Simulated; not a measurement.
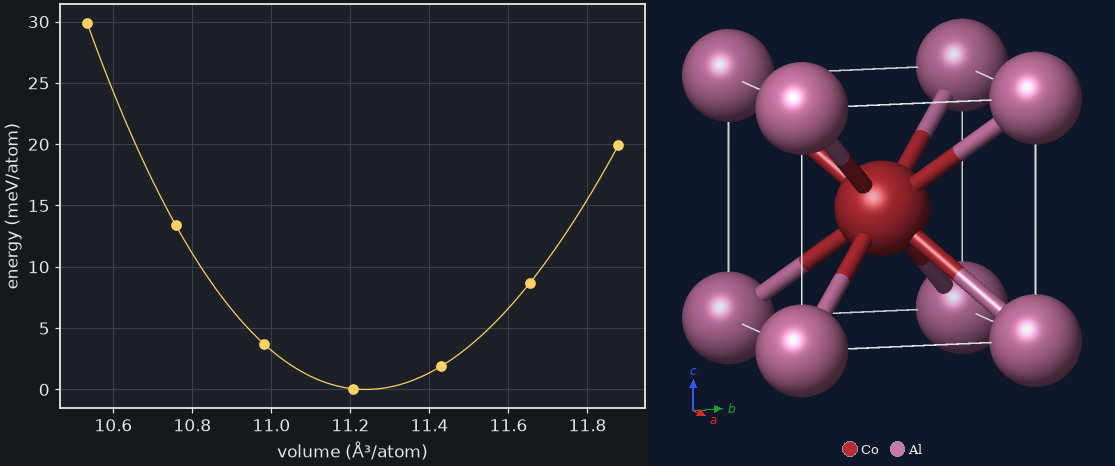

The figure shows the energy against volume for AlCo, space group Pm-3m (No. 221). The conventional cell is drawn beside the plot.

Starting cell:
```xyz
2
Lattice="2.8194 0.0000 0.0000 0.0000 2.8194 0.0000 0.0000 0.0000 2.8194" Properties=species:S:1:pos:R:3 pbc="T T T"
Co    1.4097    1.4097    1.4097
Al    0.0000    0.0000    0.0000
```

How it was computed, with an electronic-structure code: all-electron LAPW DFT, collinear spins; energies at scaled volumes of the given cell, shape and fractions fixed, counted from the fit's minimum, third-order Birch-Murnaghan fit. Level: PBEsol, collinear spin.

k mesh 9×9×9; occupations Fermi–Dirac; smearing width 0.05 eV; potentials all electron LAPW, scalar relativistic; program settings basis error eV/atom 0.0005.

This calculation gives: equilibrium volume 11.24 Å³/atom and bulk modulus 193 GPa.

Now Co is replaced by Ni on all its sites, which gives AlNi in the same structure. What happens?

The equilibrium volume rises from 11.24 to 11.71 Å³/atom (+4.2 %) and the bulk modulus falls from 193 to 173 GPa (−10 %).

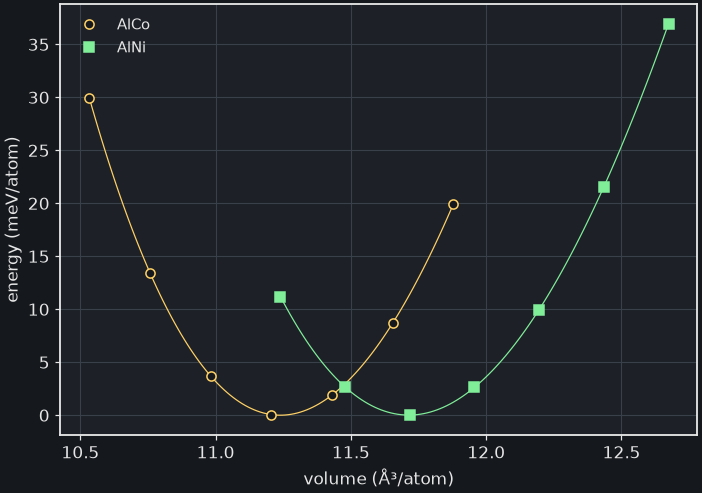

The two results together.

For both, limits of the calculation: the program warns: seeded moment not kept.

V0 and the bulk modulus come from third-order Birch–Murnaghan fits.

Of two timed runs behind this (PBEsol equation of state; inputs of 2 atoms), the shorter took 58 s of wall time and the longer 66 s, on 2 threads of Arm Neoverse V2 or Intel Xeon Platinum 8259CL (Skylake/Cascade Lake). The hosts were shared with other jobs. The program was a development build.
